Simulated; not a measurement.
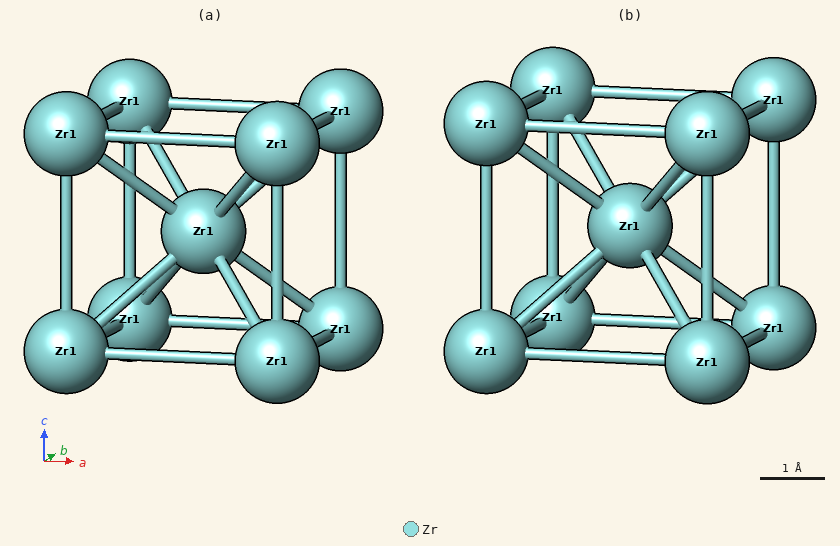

Left: a symmetric starting cell of Zr (made from another compound by putting Zr in place of Ti). Right: the same structure after one change, at the same scale. A ball-and-stick model of the conventional cell (2 times the calculation's cell), seen slightly off an axis. Lengths and directions refer to the drawn axes.

These are results of DFT PBE, scalar-relativistic, plane waves, PAW, not measurements. Set-up: plane-wave cutoff 420 eV; k-point mesh 16 × 16 × 16; occupations gaussian; smearing width 0.1 eV; no spin polarisation.

**Which change leads from the left to the right?**

All lengths are scaled by +4.7 % (volume +14.9 %), the atoms keeping their fractional coordinates. No relaxation follows. The starting cell wasn't computed here and needn't be at equilibrium, so the pressure needn't be due to the change alone.

**How do the computed properties respond?**

The pressure is −3.9 GPa (not all of it need come from the change, since the unchanged cell can be under pressure at this level too). All forces vanish by symmetry. Some distances before and after: Zr–Zr 3.467 → 3.631 Å, Zr–Zr 3.002 → 3.145 Å. The space group stays Im-3m (No. 229).

The PBE single point behind this took 2.5 s of wall time on one thread (processor not recorded). The program was a development build.
